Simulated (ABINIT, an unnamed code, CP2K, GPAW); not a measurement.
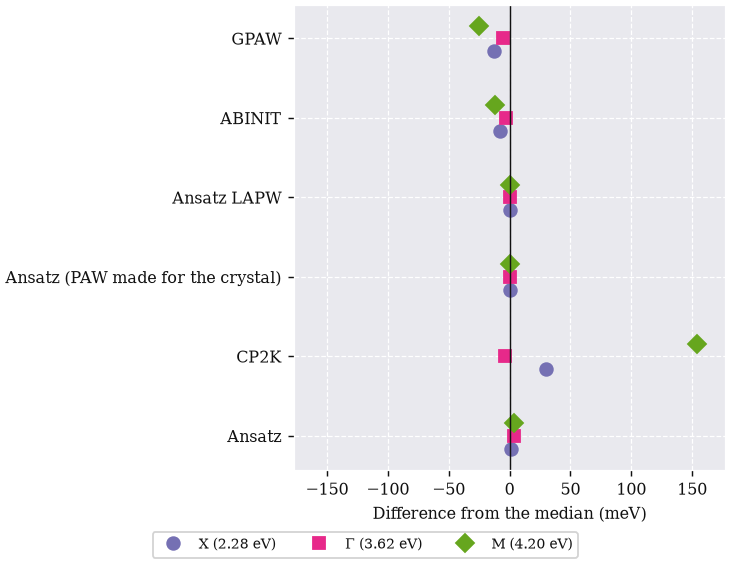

Lowest conduction level at each named k point, counted from the valence-band top at M, for cubic perovskite-type ZrPbO₃, space group Pm-3m, 5 atoms in the cell; cubic a = 4.209 Å. Six runs by four programs used PBE (no spin polarisation, no spin-orbit coupling) on the same cell and 6×6×6 k mesh. The plot shows each result less the median of the plane-wave and all-electron runs, which the legend gives.

How well do the programs agree?

The plane-wave and all-electron programs (unnamed code, ABINIT, the unnamed code (PAW made for the crystal), unnamed-code LAPW and GPAW) agree within 29 meV at these points. CP2K departs by up to +154 meV (at M).

```csv
program,kind,valence electrons,X (eV),Γ (eV),M (eV)
unnamed code,plane waves,44,2.285,3.619,4.200
CP2K,local basis,34,2.314,3.611,4.351
unnamed code (PAW made for the crystal),all-electron,–,2.284,3.615,4.197
unnamed-code LAPW,all-electron,–,2.285,3.615,4.197
ABINIT,plane waves,44,2.276,3.612,4.185
GPAW,plane waves,44,2.271,3.610,4.172
```

Settings. Unnamed-code PAW, 420 eV cutoff, Fermi-Dirac smearing of 0.05 eV (unnamed code). POTENTIAL_UZH Pb GTH-PBE-q4, Zr GTH-PBE-q12, O GTH-PBE-q6; TZVP-MOLOPT-PBE-GTH basis, Fermi-Dirac smearing of 0.05 eV (CP2K 2026.2). PAW data sets made for the crystal, fixed occupations (unnamed code). all-electron LAPW, Fermi-Dirac smearing of 0.05 eV (unnamed code). JTH PAW PBE v2.0, 626 eV cutoff, Fermi-Dirac smearing of 0.05 eV (ABINIT). GPAW PAW data sets (gpaw-data 1.2.1), 800 eV cutoff, Fermi-Dirac smearing of 0.05 eV (GPAW).

Spin-orbit coupling is left out, which matters for Pb. ZrPbO3 is cubic only at high temperature; at room temperature it is distorted. CP2K: the basis of atomic orbitals isn't converged, which shifts gaps and empty levels.

Time and hardware: timed runs behind this (inputs of 5 atoms), on various Arm Neoverse and Intel Xeon processors. Of these: PBE single point in the unnamed code (2 runs), 1.1 to 9 s each on 2 to 4 threads. The times give a sense of scale. The hosts were shared, and the unnamed code was a development build.
